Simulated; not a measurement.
System: FeAgO₂, space group R-3m (No. 166).

Starting cell:
```
CELL_PARAMETERS angstrom
1.51955 0.87731 6.19667
-1.51955 0.87731 6.19667
0.00000 -1.75463 6.19667
ATOMIC_POSITIONS crystal
Fe 0.50000 0.50000 0.50000
Ag 0.00000 0.00000 0.00000
O 0.11120 0.11120 0.11120
O 0.88880 0.88880 0.88880
```

Input of one of the runs behind the figure:
```
crystal:
  lattice:
    - [1.5195507533, 0.8773130365, 6.1966711339]
    - [-1.5195507533, 0.8773130365, 6.1966711339]
    - [0.0, -1.754626073, 6.1966711339]
  atoms:
    - { symbol: Fe, position: [0.5, 0.5, 0.5] }
    - { symbol: Ag, position: [0.0, 0.0, 0.0] }
    - { symbol: O, position: [0.1112, 0.1112, 0.1112] }
    - { symbol: O, position: [0.8888, 0.8888, 0.8888] }
basis:
  ecutwfc: 420
  ecutrho_ratio: 4
kpoints:
  mp_grid: { grid: [12, 12, 12] }
hamiltonian:
  xc: pbesol
  hubbard: { sites: [{ species: Fe, l: d, u_eff: 2.0 }] }
scf:
  occupations: { method: gaussian, width: 0.05 }
output:
  forces: true
  stress: true
  eigenvalues: true
  populations: true
  hubbard: { sites: [{ species: Fe, l: d }] }
```

Launched with:
```bash
dft run input.yaml --threads 4 --pin off --max-ram 9216MiB --backend cpu --events-out ev --progress --plain --runs-dir out
```

Calculation: plane-wave density functional theory, PAW datasets, Gaussian smearing 0.05 eV: magnetic starts at the geometry given; energies counted from the first row's state on a like mesh; signs (u up, d down) over the magnetic atoms in order. Level: PBEsol+U, collinear spin. Hubbard U_eff: Fe 2 eV.

```json
{"setting": "PAW set", "value": "soft_2"}
{"setting": "wave cutoff", "value": "420 eV"}
{"setting": "k mesh of first row", "value": "12×12×12"}
```

Key: 1 = ferromagnetic (signs u); 2 = no spin polarisation; 3 = small parallel starting moments (signs u).

Predict the energy relative to the first start of each magnetic start.

Among these starts the lowest are no. 1 and no. 3, which are equal within what the calculation resolves; no. 2 is 314 meV/atom higher.

```tsv
magnetic start	energy relative to the first start (meV/atom)	largest moment (μB)	pressure (GPa)	gap on the k mesh (eV)
no. 1	0	3.866	-1.02	0.349
no. 2	314	0.000	-20.48	0.000
no. 3	0	3.866	-1.02	0.349
```

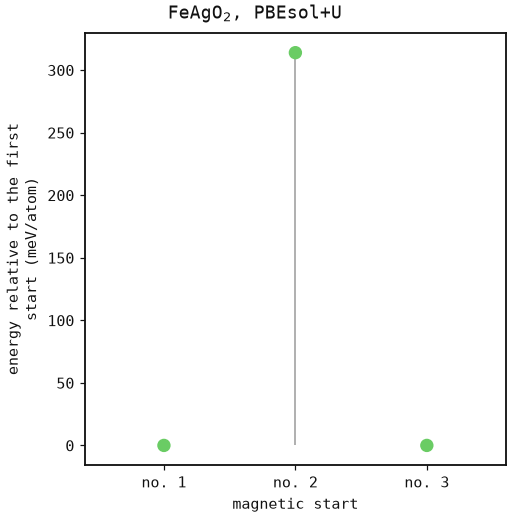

Run times: 3 of the runs behind this (PBEsol+U single point; inputs of 4 atoms) took 6.3 to 8.6 s of wall time each, on 4 threads of Arm Neoverse V2. The hosts were shared with other jobs. The program was a development build.
